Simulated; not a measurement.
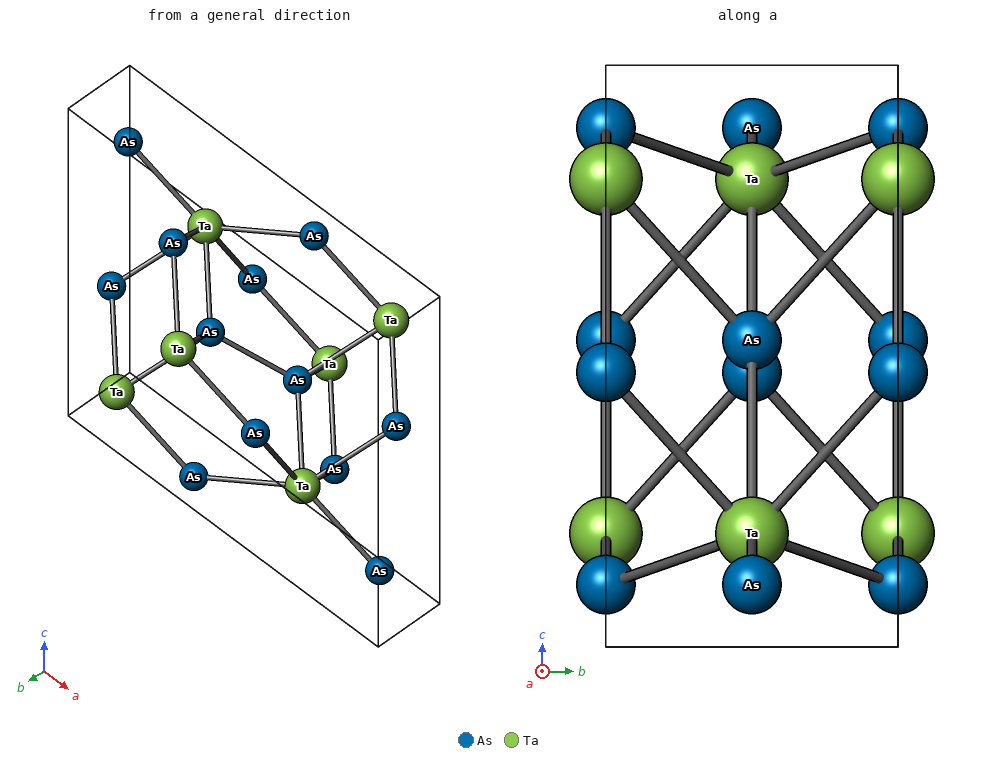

Ball-and-stick representation of a periodic structure, projected from a general direction and along the a axis. The frame is the conventional unit cell; atoms at its boundary are shown with their periodic copies.

The cell is given by a = 9.44 Å, b = 3.42 Å, c = 7.80 Å, α = 90.00°, β = 119.27°, γ = 90.00°.

Sticks mark As–As up to 2.76 Å, As–Ta up to 3.40 Å, Ta–Ta up to 3.13 Å (cut-off distances).

What ratio of elements does the structure have?

Answer. TaAs2. The cell holds 4 Ta, 8 As, counting shared atoms by their share.

What lattice type does the structure have?

Answer. Base-centred monoclinic.

State the space group and its number.

Answer. C2/m (No. 12), with As on 4i, As on 4i and Ta on 4i.

In how many dimensions do the bonds extend?

Answer. The bonds build a three-dimensional framework.

Its origin is a structure listed in the Materials Project. The cell was then strained or its atoms displaced on purpose. It went into a calculation with the program.

Run time: the PBE single point behind this (6 atoms in its input) needed 7.9 s of wall time on 4 threads of Arm Neoverse V2, with a peak memory of 0.79 GiB. The host was shared, so the time is rough. The program was a development build.
